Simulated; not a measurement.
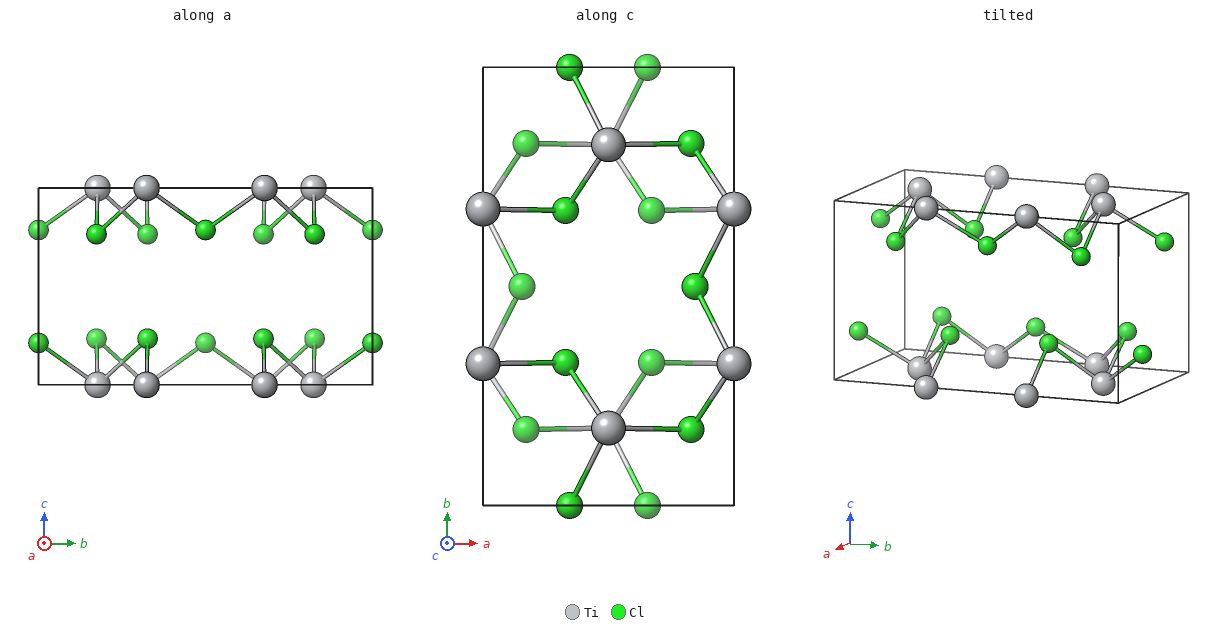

Crystal structure, ball-and-stick style, seen along the a axis, along the c axis and slightly off an axis. One conventional unit cell is framed, with atoms on its boundary repeated.

Describe the crystal.

- The structure is one of TiCl$_{3}$.
- Space group C2/m (No. 12), lattice base-centred monoclinic.
- The cell has 16 atoms, namely 4 Ti, 12 Cl.
- The Ti atoms are each bonded to six Cl in an octahedral arrangement. The Cl atoms are each bonded to two Ti in a bent arrangement. Some metal-metal contacts may not be counted.
- The contacts within bonding distance build TiCl3 layers parallel to (001).

The structure comes from a structure listed in the Materials Project. Earlier steps of the study may have refined or changed the cell and positions. It was run through an electronic-structure code as a DFT input.

Timing: the PBE+D3(BJ) single point behind this (8 atoms in its input) took 4.6 min of wall time on 2 threads of Intel Xeon at 2.5 GHz (Skylake/Cascade Lake), with a peak memory of 1.4 GiB. The host was shared with other jobs. The program was a development build.
